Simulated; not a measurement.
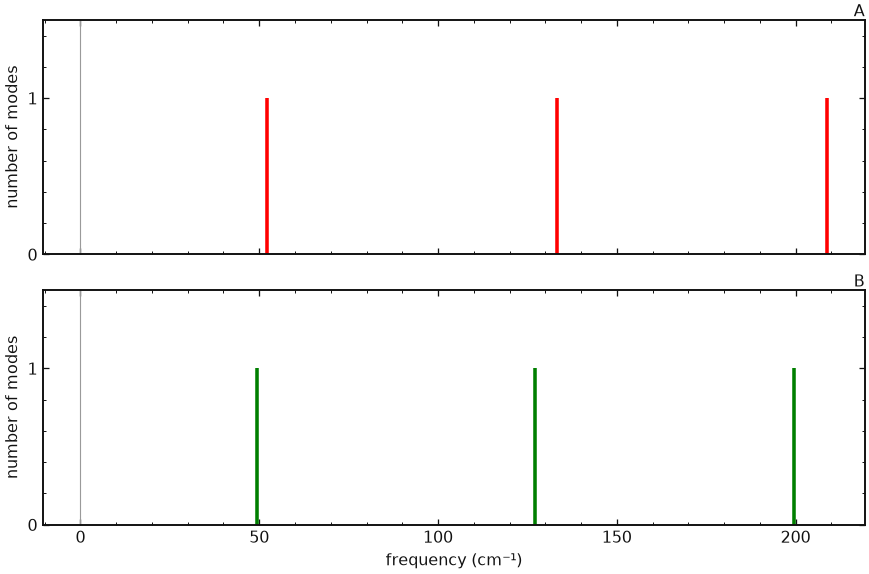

The figure compares two calculations of the zone-centre optical phonon frequencies (the three acoustic modes are left out). The first is for Ga, space group C2/c (No. 15).

The given structure:
```
Ga
1.0
     1.35230   -3.92976   -0.01962
     1.35230    3.92976   -0.01962
    -0.16237    0.00000    3.23581
Ga
2
Direct
  0.86643 0.13357 0.25000
  0.13357 0.86643 0.75000
```

Calculation: harmonic phonon frequencies at the zone centre with atoms at rest in the given cell, without the long-range term of polar modes, the three translations left out, imaginary frequencies are negative; plane waves with PAW datasets, Γ-centred k mesh. Level: PBEsol, no spin polarisation.

```
       setting            value
   wave cutoff           420 eV
        k mesh         16×16×12
   occupations      Fermi–Dirac
smearing width          0.15 eV
      pressure            3 GPa
 phonon method  linear response
```

In the second, the cell is expanded by 2.5 % in volume, to 17.61 Å³/atom, with its shape relaxed.

**Which of A and B is the second calculation, and what did the change do?**

B. The highest mode falls from 208.9 to 199.6 cm⁻¹ (−4.5 %) and the lowest optical mode falls from 52.2 to 49.4 cm⁻¹ (−5.4 %). The shift of the highest mode amounts to a Grüneisen parameter of 1.87.

For both, limits of the calculation: metal sensitive to the k mesh.

Run times: of two timed runs behind this (PBEsol phonon), the shorter took 3.1 min of wall time and the longer 3.2 min, on one thread of Arm Neoverse V2. Launch command: `dft run input.yaml --threads 1 --pin off --max-ram 3072MiB --backend cpu --events-out ev --progress --plain --runs-dir out`. The hosts were shared, and the program was a development build.
